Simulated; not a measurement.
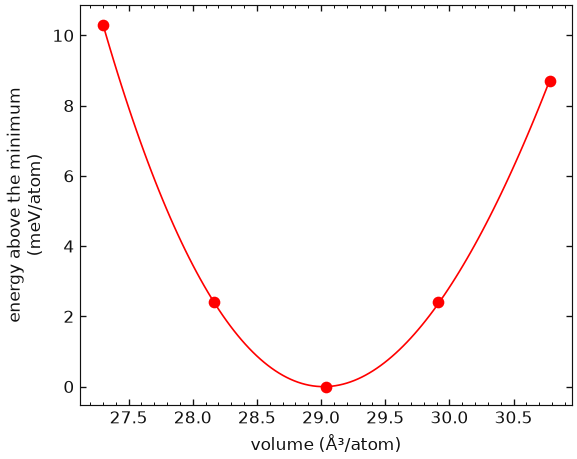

The plot gives the computed energy above the minimum against volume.

Computed with an electronic-structure code: third-order Birch-Murnaghan fit to density functional energies at scaled volumes of the given relaxed cell, shape and atoms relaxed at each volume (as far as symmetry leaves them free); energies count from the fitted minimum; plane waves with PAW datasets, Γ-centred k mesh. Level: PBE, no spin polarisation.

### For which of these solids was it computed?
A. Zr₂Al, I4/mcm (No. 140)
B. NaBi, P4/mmm (No. 123)
C. SiO₂, P4_2/mnm (No. 136)

B, NaBi: energy above the minimum from 0.0 meV/atom to 10.3 meV/atom, V0 29.02 Å³/atom, B0 29.1 GPa. The others give: Zr₂Al, energy above the minimum from 0.0 meV/atom to 26.0 meV/atom, V0 21.04 Å³/atom, B0 101 GPa; SiO₂, energy above the minimum from −0.1 meV/atom to 26.7 meV/atom, V0 8.046 Å³/atom, B0 256 GPa.

Timing: 15 of the runs behind this (inputs of 2 to 6 atoms) needed 16 to 58 s of wall time each (median 25 s), on 1 to 2 threads of AMD EPYC 7571 or Intel Xeon Platinum 8488C (Sapphire Rapids), where recorded. Some hosts were shared, and the program was a development build.
